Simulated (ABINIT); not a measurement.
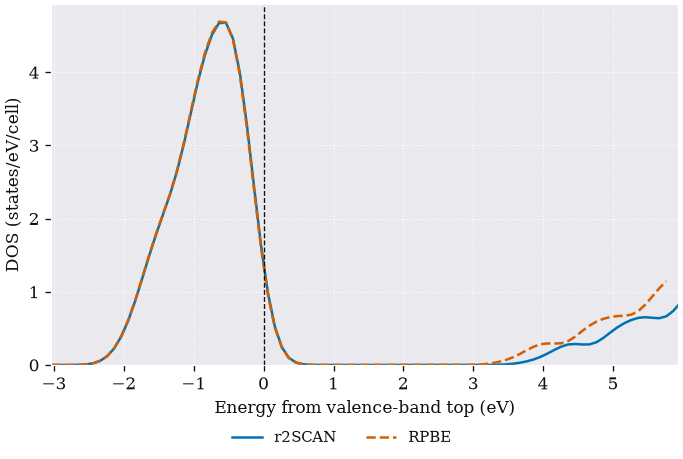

Total densities of states of rocksalt SrO, space group Fm-3m, 2 atoms in the primitive cell (cubic a = 5.133 Å), by two methods on the same cell. The DOS curves are built from the levels of the k mesh with Gaussians 0.55 eV wide, which also blur the band edges; ripples of that width can come from the mesh. Each is counted from its own valence-band top.

### How do the methods compare?

r2SCAN gives a gap of 3.79 eV and RPBE gives a gap of 3.43 eV.

Settings. r2SCAN: JTH PAW PBE v2.0, no spin polarisation, no spin-orbit coupling, 9×9×9 k mesh, 762 eV cutoff, Fermi-Dirac smearing of 0.05 eV (ABINIT). RPBE: JTH PAW PBE v2.0, no spin polarisation, no spin-orbit coupling, 9×9×9 k mesh, 626 eV cutoff, Fermi-Dirac smearing of 0.05 eV (ABINIT 10.8.3 (patched build)).

Gaps are the smallest over all k points computed. The cell is at 6 GPa in RPBE and 1 GPa in r2SCAN. The PAW data sets were made with another functional. LDA, GGA and most meta-GGA functionals understate gaps.

Wall-clock times with 2 atoms in the input: RPBE band structure, 38 s on one thread of Arm Neoverse V2; r2SCAN band structure, 3.8 min on one thread of Arm Neoverse V1. Launch command: `abinit run.abi > log 2>&1`. Each time covers all that its run computed. The hosts were shared, so the times are rough.
